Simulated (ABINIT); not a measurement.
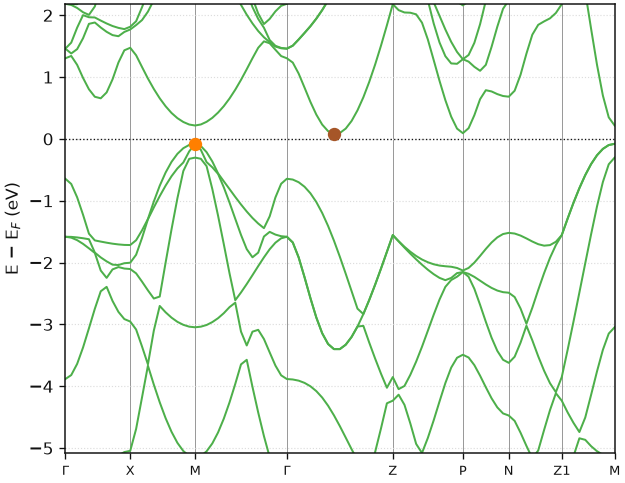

Band structure of Si, space group I4/mmm (No. 139), 4 atoms in the primitive cell (a = 6.651 Å, c = 3.845 Å (tetragonal axes)). ABINIT 10.8.3 (patched build); PBEsol, JTH PAW PBE v2.0, no spin polarisation, no spin-orbit coupling, 8×8×8 k mesh, 408 eV cutoff, Fermi-Dirac smearing of 0.05 eV. Energies are counted from the Fermi level. The path runs straight from each named point to the next.

The bands leave a gap. The gap along this path is 0.16 eV and indirect, from the valence-band top at M to the conduction-band bottom between Γ and Z; the smallest direct gap is 0.30 eV, at M. At P the lowest conduction band lies only 0.01 eV higher. Two bands meet at the valence-band top at M: it is doubly degenerate (spin aside). The direct gaps are 3.19 eV at X, 2.20 eV at N and 2.22 eV at P.

The PAW data sets were made with another functional. LDA, GGA and most meta-GGA functionals understate gaps. This isn't the form of Si at room conditions, which is diamond. In reduced coordinates of the cell that was run, X is (0, 0, 0.5), M is (−0.5, 0.5, 0.5), Z is (0.334, 0.334, −0.334), P is (0.25, 0.25, 0.25), N is (0, 0.5, 0) and Z1 is (−0.334, 0.666, 0.334).

Timing: the PBEsol band structure behind this (4 atoms in its input) took 2.2 min on one thread of Arm Neoverse V2. Command: `abinit run.abi > log 2>&1`. The host was shared, so the time is rough.
